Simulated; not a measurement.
# Energy of YTe along an even scaling of the cell

System: YTe (2 atoms in the cell).
Method: Kohn-Sham DFT of a periodic cell, PBE, built-in PAW, no spin polarisation.

The 5 runs differ only in the geometry, by an even scaling of the cell at fixed fractional positions. The structure derives from an entry of the Crystallography Open Database.

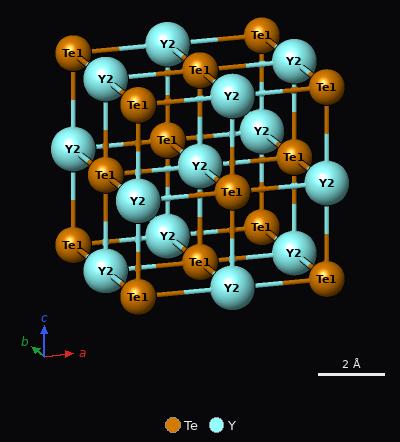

Figure 1. The structure of run 3 (ball-and-stick view of the cell 4 times as large as that of the calculation, set on its symmetry axes, seen slightly off an axis; atoms are numbered from 1 in the order of the input).

**Input of run 3**
```yaml
crystal:
  lattice:
    - [0.0, 3.0601330371, 3.0601330371]
    - [3.0601330371, 0.0, 3.0601330371]
    - [3.0601330371, 3.0601330371, 0.0]
  atoms:
    - { symbol: Te, position: [0.0, 0.0, 0.0] }
    - { symbol: "Y", position: [0.5, 0.5, 0.5] }
hamiltonian:
  xc: pbe
  pseudopotentials: { kind: paw }
kpoints:
  mp_grid: { grid: [8, 8, 8] }
scf:
  occupations: { method: fermi_dirac, width: 0.05 }
output:
  forces: true
  stress: true
  eigenvalues: true
```

Command:
```bash
dft run input.yaml --threads 2 --pin off --max-ram 5120MiB --backend cpu --events-out ev --progress --plain --runs-dir out
```

Run 4 differs from it as follows:
```diff
-    - [0.0, 3.0601330371, 3.0601330371]
-    - [3.0601330371, 0.0, 3.0601330371]
-    - [3.0601330371, 3.0601330371, 0.0]
+    - [0.0, 3.0800045876, 3.0800045876]
+    - [3.0800045876, 0.0, 3.0800045876]
+    - [3.0800045876, 3.0800045876, 0.0]
```

**Results, with one run withheld**

```tsv
run	volume per atom (Å³)	free energy per atom, from the lowest run given (meV)	pressure (GPa)
1	26.971	42.72	6.32
2	28.094	10.38	3.01
3	28.656	2.35	1.59
4	29.218	?	?
5	29.780	0.00	−0.84
```

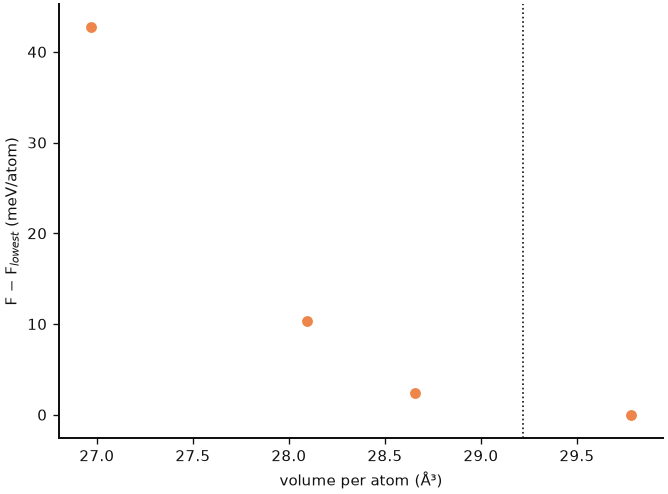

Figure 2. Free energy per atom of the runs given; the dotted line marks run 4.

Fit the runs given and predict run 4.

A quadratic polynomial in V^(−2/3) (the Birch–Murnaghan form), fitted to the 4 runs given, misses them by at most 0.02 meV per atom. With x = V^(−2/3) − 0.10757 Å⁻², it reads F = 6.1917 + 5852.6 x + 1.1697e+06 x² (meV per atom). At run 4 it gives −0.99 meV per atom, and the run itself gives −0.96. The slope of the fit gives a pressure −dF/dV of 0.31 GPa there, and the run prints 0.31 GPa. The fit has its minimum at 29.362 Å³ per atom, where V d²F/dV² gives 62.6 GPa: the bulk modulus at this level, since symmetry fixes the shape and the positions.

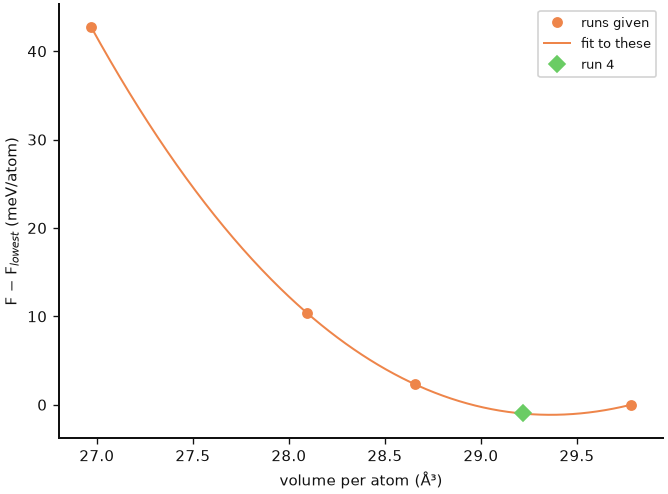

Figure 3. The fit and the withheld run.

**Output, shortened to warnings, some set-up lines, iterations and results (run 4)**
```
Basis set: ecut = 420 eV, 1139 PW (Γ), exchange–correlation on 60×60×60 points (8 copies of the dense FFT grid, shifted against one another)
Symmetry: 48 space group operations
k-points: 29 of 512
Initial density: superposition of atomic densities (neutral atoms: chi_scale 0, normalization atom), corrected by the library's trained network
[...]
SCF iter   1: F=—  HF=-10831.269636 eV  |F-HF|=—  |Δ(HF+E_count)|=         —  Δρ=1.11e-3  dr2=9.97e-4  ethr=1.77e-3  ⟨swp⟩=6.3  Hψ=6067  notcnv=0  defer=1
SCF iter   2: F=—  HF=-10831.268612 eV  |F-HF|=—  |Δ(HF+E_count)|=   1.02e-3  Δρ=8.01e-4  dr2=6.66e-4  ethr=3.69e-6  ⟨swp⟩=2.1  Hψ=1234  notcnv=0  defer=2
SCF iter   3: F=—  HF=-10831.268550 eV  |F-HF|=—  |Δ(HF+E_count)|=   6.24e-5  Δρ=2.99e-4  dr2=6.01e-5  ethr=2.47e-6  ⟨swp⟩=2.0  Hψ=932  notcnv=0  defer=2
SCF iter   4: F=—  HF=-10831.268538 eV  |F-HF|=—  |Δ(HF+E_count)|=   1.21e-5  Δρ=1.86e-4  dr2=2.21e-5  ethr=2.23e-7  ⟨swp⟩=2.2  Hψ=754  notcnv=0  defer=2
SCF iter   5: F=—  HF=-10831.268523 eV  |F-HF|=—  |Δ(HF+E_count)|=   1.49e-5  Δρ=2.81e-5  dr2=6.22e-7  ethr=8.18e-8  ⟨swp⟩=2.0  Hψ=947  notcnv=0  defer=2
SCF iter   6: F=-10831.268523 eV  HF=-10831.268523 eV  |F-HF|=9.86e-8  |Δ(HF+E_count)|=   9.95e-8  Δρ=1.24e-5  dr2=7.79e-8  ethr=3.70e-10  ⟨swp⟩=8.8  Hψ=2980  notcnv=0
SCF 1 converged in 6 iterations: F = -10831.268523 eV  dr2 = 7.79e-8
SCF converged after 6 iterations
Free energy (F): -10831.268523 eV
Harris-Foulkes:  -10831.268523 eV  (|F-HF|=9.86e-8)
Internal energy: -10831.253932 eV  (E = F + TS)
E sigma→0 (E₀):  -10831.261227 eV
Entropy (-TS):   -0.014591 eV (-7.295 meV/atom)
Fermi energy:    11.922313 eV
--- Per-component energies (eV) ---
  E_band       = -339.290830
  E_kinetic    = 487.647459
  E_local      = -1778.393846  (includes V_loc(G=0)·N_el)
  E_nonlocal   = -259.873131
  E_hartree    = 975.545591
  E_xc         = -298.954537
  E_vxc        = -305.169242  (∫ρ·V_xc dr)
  E_paw        = -7488.626014  (= ΣΔE_a)
  E_vpaw       = -434.608383  (= ΣTr[D̂ρ^β])
  E_aug_tail   = -0.000169  (compensation charges beyond the density's cutoff)
  E_ewald      = -2468.599286
  E_smearing   = -0.014591  (= −TS)
  E_closure    = -0.000000  (closes the sum)
  Σ components = -10831.268523   (vs F -10831.268523, Δ=0.00e0)
--- Forces (eV/Å), atoms counted from 1 ---
  atom   1  Te    -0.00000000     0.00000000     0.00000000
  atom   2  Y      0.00000000     0.00000000     0.00000000
  max |Σ_I F_I| component: 2.43e-29 eV/Å
--- Stress (GPa, compression-positive) ---
        0.313779      -0.000000      -0.000000
       -0.000000       0.313779       0.000000
        0.000000      -0.000000       0.313779
  P = ⅓ Tr σ = 0.3138 GPa (3.138 kbar)
```

Cost: 5 timed runs behind this (PBE single point; inputs of 2 atoms) took 0.96 to 1.5 s of wall time each (median 1.1 s), on 2 threads of Arm Neoverse V2. The hosts were shared with other jobs. The program was a development build.
